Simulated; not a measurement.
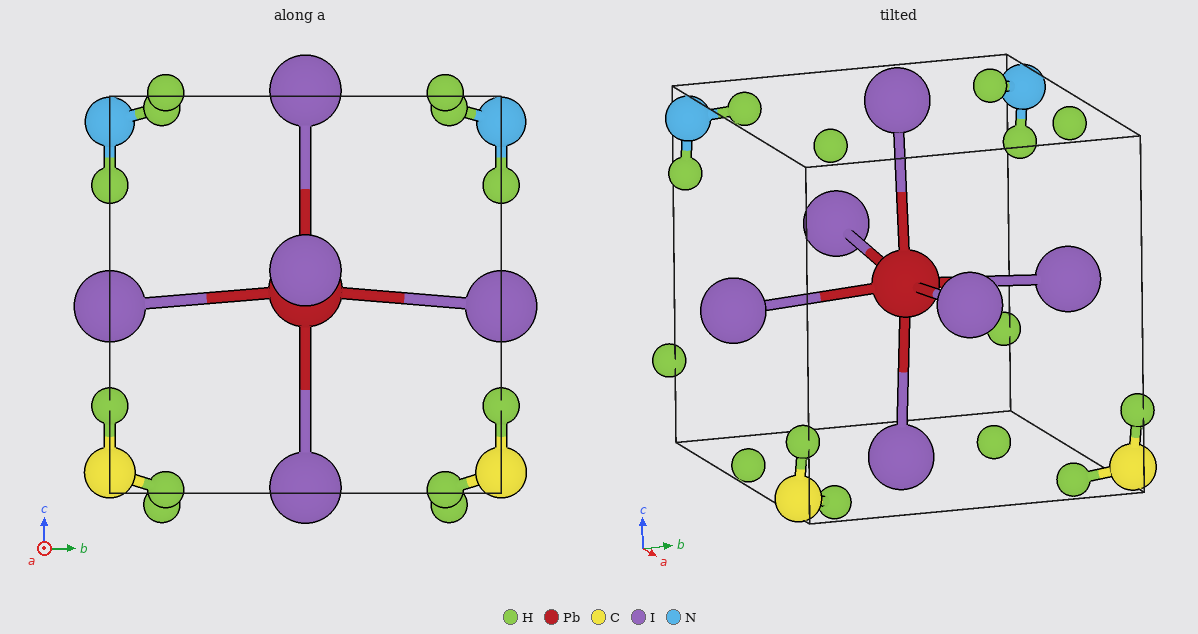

We look at a ball-and-stick model of the crystal along the a axis and slightly off an axis. The lines enclose the conventional unit cell; boundary atoms appear with their images.

H$_{6}$PbC I$_{3}$N, space group Pm (No. 6), a = 6.35 Å, b = 6.26 Å, c = 6.36 Å, α = 90.00°, β = 91.66°, γ = 90.00°.

Run with DFT, PBE0, plane waves, PAW and these settings: plane-wave cutoff 420 eV, k-points about 0.50 Å⁻¹ apart, no spin polarisation.

Predict the gap.

Answer. A semiconductor at this level, with a gap of 2.80 eV, indirect; the smallest direct gap is 2.87 eV.

What pressure does the calculation give for this cell?

Answer. The computed pressure is 1.4 GPa (compressed: it would expand).

The cell started as a structure listed in the Materials Project. Earlier steps of the study may have refined or changed the cell and positions. It went into a calculation with the program.

Cost: the PBE0 single point behind this (12 atoms in its input) took 98 s (wall time) on one NVIDIA H100 GPU, with 2 threads of AMD EPYC 7R13 (Zen 3). The host was shared with other jobs. The program was a development build.
